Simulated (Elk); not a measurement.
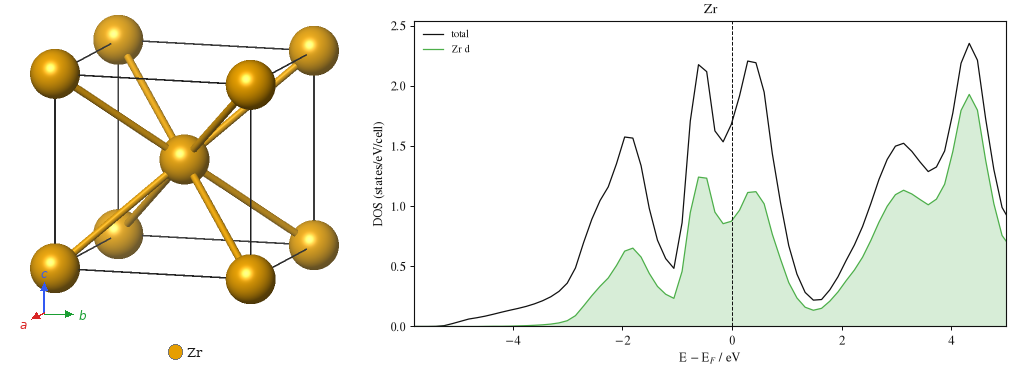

Density of states, beside the structure. Energies are counted from the Fermi level. The partial curves are projected inside the muffin-tin spheres; the rest of the total lies in parts that aren't drawn and between the spheres.

The Elk input:

elk.in:
```
tasks
  0
  21
  10

xctype
  20

rgkmax
  10.0

gmaxvr
  20.0

lmaxapw
  10

lmaxo
  8

nrmtscf
  1.5

nxlo
  2

lorbcnd
  .true.

nempty
  8

epspot
  1e-06

epsengy
  1e-05

maxscl
  120

stype
  3

swidth
  0.001837466

wplot
  200 100 1
  -0.6 0.5

plot1d
  9 80
  0.0 0.0 0.0
  0.0 0.0 0.5
  -0.5 0.5 0.5
  0.0 0.0 0.0
  0.4804 0.4804 -0.4804
  0.25 0.25 0.25
  0.0 0.5 0.0
  -0.4804 0.5196 0.4804
  -0.5 0.5 0.5

sppath
  './'

avec
  -3.42040428557 3.42040428557 3.28358811415
  3.42040428557 -3.42040428557 3.28358811415
  3.42040428557 3.42040428557 -3.28358811415

atoms
  1
  'Zr.in'
  1
  0.0000000000 0.0000000000 0.0000000000   0.000 0.000 0.000

ngridk
  9 9 9
```

Zr.in:
```
 'Zr'                                       : spsymb
 'zirconium'                                : spname
  -40.0000                                  : spzn
   166291.1793                              : spmass
  0.316228E-06    2.6000    45.9575    600    : rminsp, rmt, rmaxsp, nrmt
  14                                        : nstsp
   1   0   1   2.00000  T                   : nsp, lsp, ksp, occsp, spcore
   2   0   1   2.00000  T
   2   1   1   2.00000  T
   2   1   2   4.00000  T
   3   0   1   2.00000  T
   3   1   1   2.00000  T
   3   1   2   4.00000  T
   3   2   2   4.00000  T
   3   2   3   6.00000  T
   4   0   1   2.00000  F
   4   1   1   2.00000  F
   4   1   2   4.00000  F
   4   2   2   2.00000  F
   5   0   1   2.00000  F
   1                                        : apword
    0.1500   0  F                           : apwe0, apwdm, apwve
   0                                        : nlx
   5                                        : nlorb
   0   2                                    : lorbl, lorbord
    0.1500   0  F                           : lorbe0, lorbdm, lorbve
    0.1500   1  F
   1   2                                    : lorbl, lorbord
    0.1500   0  F                           : lorbe0, lorbdm, lorbve
    0.1500   1  F
   2   2                                    : lorbl, lorbord
    0.1500   0  F                           : lorbe0, lorbdm, lorbve
    0.1500   1  F
   0   2                                    : lorbl, lorbord
    0.1500   0  F                           : lorbe0, lorbdm, lorbve
   -2.0002   0  T
   1   2                                    : lorbl, lorbord
    0.1500   0  F                           : lorbe0, lorbdm, lorbve
   -1.1708   0  T
```

System: Zr, space group I4/mmm (No. 139), 1 atom in the primitive cell, strained along z by −0.04.

Method: PBE, all-electron APW+lo, no spin polarisation, no spin-orbit coupling, 9×9×9 k mesh, Fermi-Dirac smearing of 0.05 eV (Elk 11.2.3 (patched build)).

Metal or insulator, and how many states lie at the Fermi level?

Answer. It is a metal. The density of states at the Fermi level is about 1.7 per eV and cell (mean within 0.25 eV).

What carries the states at the Fermi level?

Answer. By projected weight, the states within 0.3 eV of the Fermi level are Zr d (86 %).

With so many states at the Fermi level a magnetic or distorted state may lie lower. The k mesh is thin for a metal, so its Fermi level is uncertain by some hundredths of an eV. This isn't the form of Zr at room conditions, which is hcp. The k mesh is thin for a density of states, so fine features aren't converged.

The Elk run behind this needed 36 s (wall time) on 2 threads of Arm Neoverse N1. Command: `OMP_NUM_THREADS=2 elk`. The host was shared, so the time is rough.
